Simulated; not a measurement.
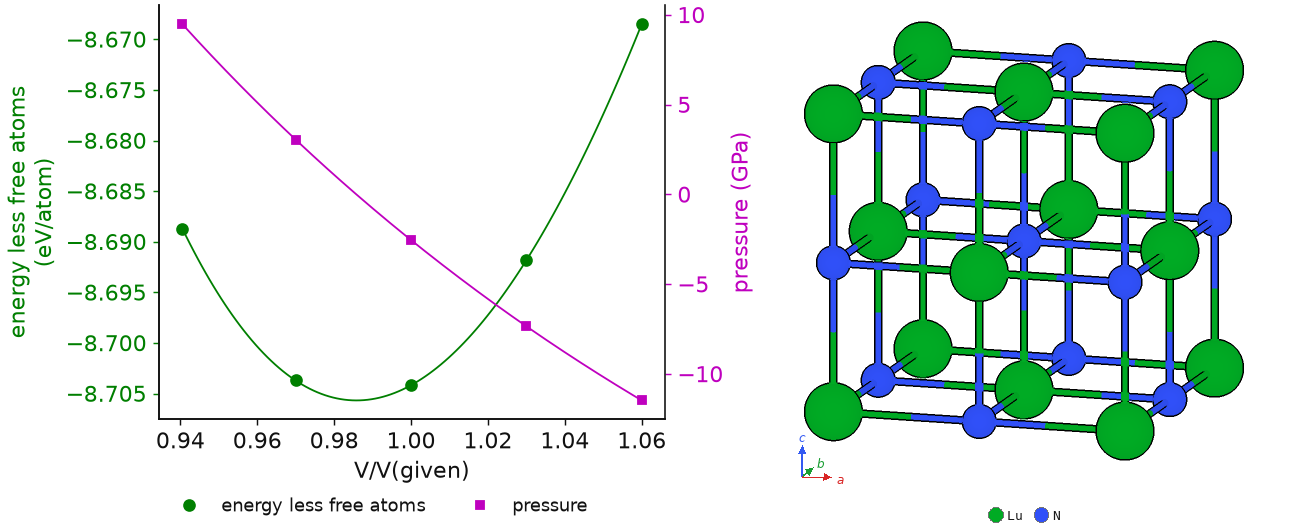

Calculation: periodic Kohn-Sham DFT of a crystal at fixed atoms, scaled to the stated factor times the given cell; pressure positive in compression, energy less spherical unpolarised free atoms. Level: PBEsol.

| setting | value |
| --- | --- |
| method | all-electron LAPW |
| relativity | scalar |
| k mesh | 12×12×12 |
| occupations | Fermi–Dirac |
| smearing width | 0.05 eV |
| basis error target | 0.5 (meV/atom) |
| nucleus | Gaussian |

Cell as given: a = 3.340 Å, b = 3.340 Å, c = 3.340 Å, α = 60.00°, β = 60.00°, γ = 60.00°; 2 atoms.

Caption: Energy less free atoms and pressure against V/V(given) for LuN, space group Fm-3m (No. 225). The conventional cell is drawn beside the plot.

V(given) is 13.18 Å³/atom.

A third-order Birch–Murnaghan fit gives V0 = 12.99 Å³/atom, B0 = 183 GPa and B′ = 4.1. The energy less free atoms is −8.6887 eV/atom at V/V(given) 0.941 and −8.6685 eV/atom at 1.060; the lowest computed point is at V/V(given) 1.000 (−8.7042 eV/atom), and no other minimum shows. The pressure falls from 9.5 GPa at V/V(given) 0.941 to −11.5 GPa at 1.060, and changes sign near 0.986.

Limits of the calculation: no spin-orbit coupling on heavy atoms.

Run times: 5 timed runs behind this (inputs of 2 atoms) needed 19 to 29 s of wall time each (median 20 s), on one thread of Arm Neoverse V1. Launch command: `dft run input.yaml --threads 1 --pin off --max-ram 2048MiB --backend cpu --events-out ev --progress --plain --runs-dir out`. The hosts were shared, and the program was a development build.
